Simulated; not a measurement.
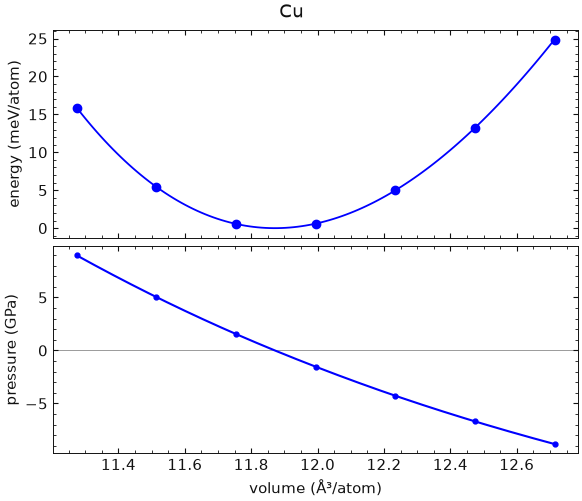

Plotted: energy and pressure against volume for Cu, space group Cmcm (No. 63).

Cell as given: a = 4.159 Å, b = 4.159 Å, c = 2.475 Å, α = 90.00°, β = 90.00°, γ = 145.93°; 2 atoms.

How it was computed, with an electronic-structure code: plane-wave DFT, no spin polarisation; energies at scaled volumes of the given cell, shape and fractions fixed, counted from the fit's minimum, third-order Birch-Murnaghan fit. Level: PBEsol.

| setting | value |
| --- | --- |
| k mesh | 11×11×11 |
| occupations | Fermi–Dirac |
| smearing width | 0.05 eV |
| potentials | built-in PAW |
| wave cutoff | 420 eV |
| density cutoff | 1680 eV |

Give the values behind the plot as a table.

```tsv
volume (Å³/atom)	energy (meV/atom)	pressure (GPa)
11.27	15.87	8.97
11.51	5.44	5.04
11.75	0.56	1.55
11.99	0.59	-1.53
12.23	4.98	-4.27
12.47	13.22	-6.69
12.71	24.86	-8.83
```

Caveats: shape and atomic fractions are frozen while scaling, which makes layered, chain and framework solids too stiff.

Run time: a run of the PBEsol equation of state behind this (2 atoms in its input) took 32 s on 2 threads of Intel Xeon at 2.7 GHz. The host was shared, so the time is rough. The program was a development build.
